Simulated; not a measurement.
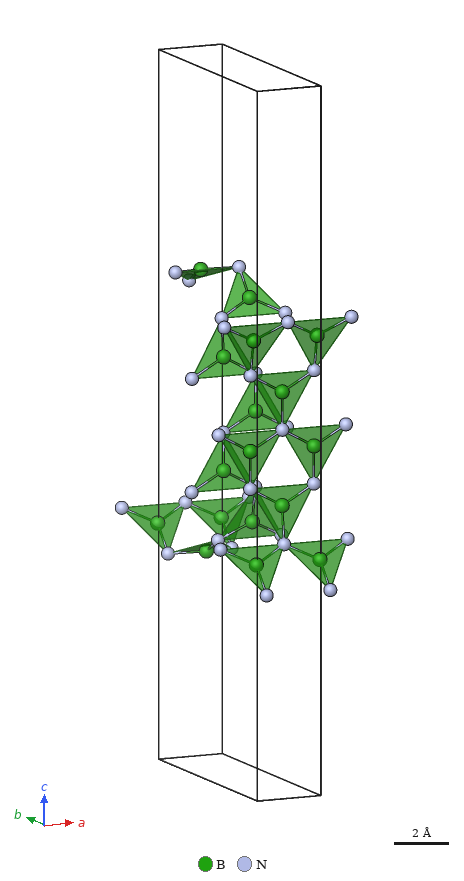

The image is a polyhedral drawing of a crystal, viewed from the side at a slight tilt. The frame is the simulation cell; atoms at its boundary are shown with their periodic copies. A few atoms beyond the faces are included.

BN, a = 2.50 Å, b = 7.45 Å, c = 27.09 Å, α = 90.00°, β = 90.00°, γ = 99.67°.

All computed values are from DFT PBEsol, scalar-relativistic, plane waves, PAW. Settings: a 420 eV plane-wave basis, 11×4×1 k-points, Gaussian smearing of 0.05 eV, no spin polarisation.

> How large a gap does the method give, if there is one?

An insulator at this level, with a gap of 4.20 eV on the k-mesh (the true edges may lie between mesh points, so the gap can be somewhat smaller).

Starting structure: a structure based on an entry of the Crystallography Open Database, from which, or from its relaxed cell, a slab was cut. The atoms were relaxed in a fixed cell with DFT PBEsol, scalar-relativistic, plane waves, PAW.

Timing: the PBEsol relaxation behind this (24 atoms in its input) took 18 min of wall time on 2 threads of Arm Neoverse V2, with a peak memory of 1.1 GiB. The host was shared, and the program was a development build.
